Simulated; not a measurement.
System: CaSe, space group Fm-3m (No. 225).

Starting cell:
```
CELL_PARAMETERS angstrom
0.00000 2.95600 2.95600
2.95600 0.00000 2.95600
2.95600 2.95600 0.00000
ATOMIC_POSITIONS crystal
Se 0.50000 0.50000 0.50000
Ca 0.00000 0.00000 0.00000
```

Method: plane-wave DFT, no spin polarisation; energies at scaled volumes of the given cell, shape and fractions fixed, counted from the fit's minimum, third-order Birch-Murnaghan fit. Level: PBE.

- k mesh: 8×8×8
- occupations: Fermi–Dirac
- smearing width: 0.05 eV
- potentials: built-in PAW
- wave cutoff: 420 eV
- density cutoff: 1680 eV

Predict the energy against volume. The volume takes the values 24.28, 24.80, 25.31, 25.83, 26.35, 26.86, 27.38 Å³/atom.

A third-order Birch–Murnaghan fit gives V0 = 26.44 Å³/atom, B0 = 47.9 GPa and B′ = 4.1. The energy is 30.43 meV/atom at volume 24.28 Å³/atom and 4.71 meV/atom at 27.38 Å³/atom; the lowest computed point is at volume 26.35 Å³/atom (0.05 meV/atom), in a single well.

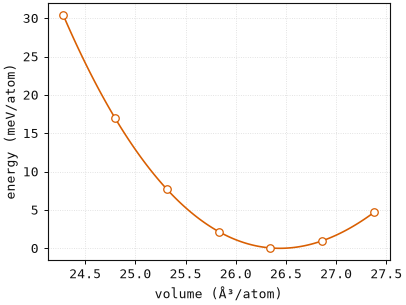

Cost: a run of the PBE equation of state behind this (2 atoms in its input) took 11 s (wall time) on one thread of Intel Xeon at 2.3 GHz. The host was shared, and the program was a development build.
